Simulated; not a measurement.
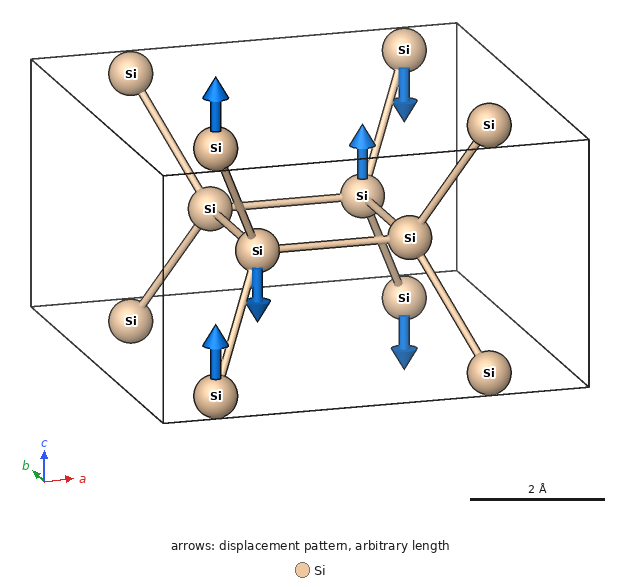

One vibrational mode of crystalline Si at the zone centre. Displacements are drawn as blue arrows; their common scale and sign are arbitrary. A ball-and-stick model of the conventional cell (2 times the calculation's cell), seen from a free direction. Lengths and directions refer to the drawn axes.

Level of theory: DFT r2SCAN, scalar-relativistic, plane waves, PAW.

The input:
```yaml
crystal:
  lattice:
    - [-3.3273296539, 3.3273296539, 1.9218805228]
    - [3.3273296539, -3.3273296539, 1.9218805228]
    - [3.3273296539, 3.3273296539, -1.9218805228]
  atoms:
    - { symbol: Si, position: [0.1787531995, 0.1787531995, 0.3575063991] }
    - { symbol: Si, position: [0.8212468005, 0.8212468005, 0.642493601] }
    - { symbol: Si, position: [0.1787531995, 0.8212468005, 0.0] }
    - { symbol: Si, position: [0.8212468005, 0.1787531995, 0.0] }
basis:
  ecutwfc: 500
kpoints:
  mp_grid: { grid: [10, 10, 10] }
hamiltonian:
  xc: r2scan
scf:
  occupations: { method: gaussian, width: 0.05 }
output:
  eigenvalues: true
phonons:
  method: fd
  supercell: [1, 1, 1]
  amplitude: 0.02
  eigenvectors: true
  dielectric: false
```

Run as
```bash
dft run input.yaml --threads 2 --pin off --max-ram 5120MiB --backend cpu --events-out ev --progress --plain --runs-dir out
```

Frequencies are those without the non-analytic (LO–TO) term.

### Describe the mode and give its frequency.

This is the E_g mode (doubly degenerate; one member of the set is drawn) at 61.9 meV, optical level 6 of 7, counted from below, Raman-active by symmetry. All motion is along c; atoms of one kind move against one another, with no net shift of their sublattice; it stretches short Si–Si bonds (2.34 Å).

Cost: a run of the r2SCAN phonon calculation behind this took 94 s on 2 threads of Intel Xeon Platinum 8488C (Sapphire Rapids), with a peak memory of 1.1 GiB. The host was shared with other jobs. The program was a development build.
